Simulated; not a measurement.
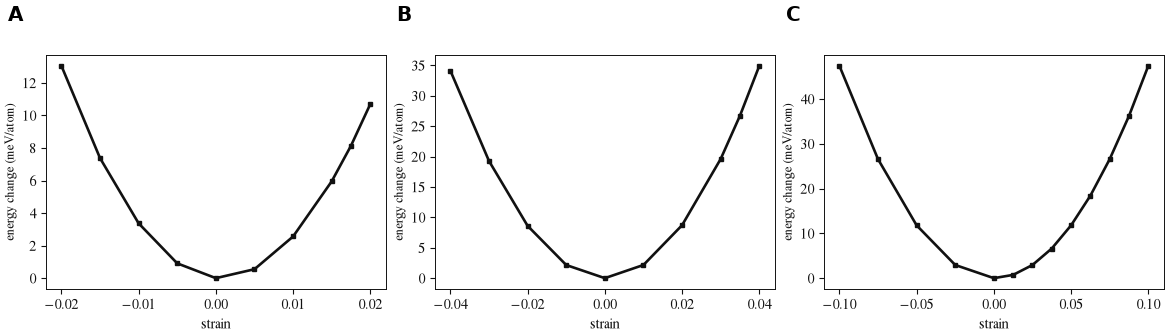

Each panel shows the energy change against strain for one of these solids: AlGaN₂, P-4m2 (No. 115), 10.9 Å³/atom, strain pattern [1, 1, 0, 0, 0, 0]; Si, P6_3/mmc (No. 194), 20.1 Å³/atom, strain pattern [1, -1, 0, 0, 0, 0]; TiO₂, P4_2/mnm (No. 136), 10.3 Å³/atom, strain pattern [0, 0, 0, 1, 0, 0].

Method: homogeneous strain of a crystal along one Voigt pattern with engineering shear, fractional coordinates fixed, by plane-wave density functional theory with PAW datasets, free energies less that of the undisturbed cell, pressure positive in compression; scalar-relativistic. Level: PBEsol, no spin polarisation.

**Which panel belongs to which solid?**

A is AlGaN₂ (energy change from 0.00 meV/atom to 13.05 meV/atom); B is Si (energy change from 0.00 meV/atom to 34.93 meV/atom); C is TiO₂ (energy change from 0.00 meV/atom to 47.41 meV/atom).

For AlGaN₂, limits of the calculation: reference crystal is not relaxed.

For Si, limits of the calculation: gap closes along the scan on a mesh chosen for the insulator; narrow smearing for a metal; reference crystal is not relaxed.

Cost: 29 of the runs behind this (PBEsol single point; inputs of 4 to 6 atoms) took 4 to 15 s of wall time each (median 9.1 s), on one thread of various AMD EPYC, Arm Neoverse and Intel Xeon processors. The hosts were shared, so the times are rough. The program was a development build.
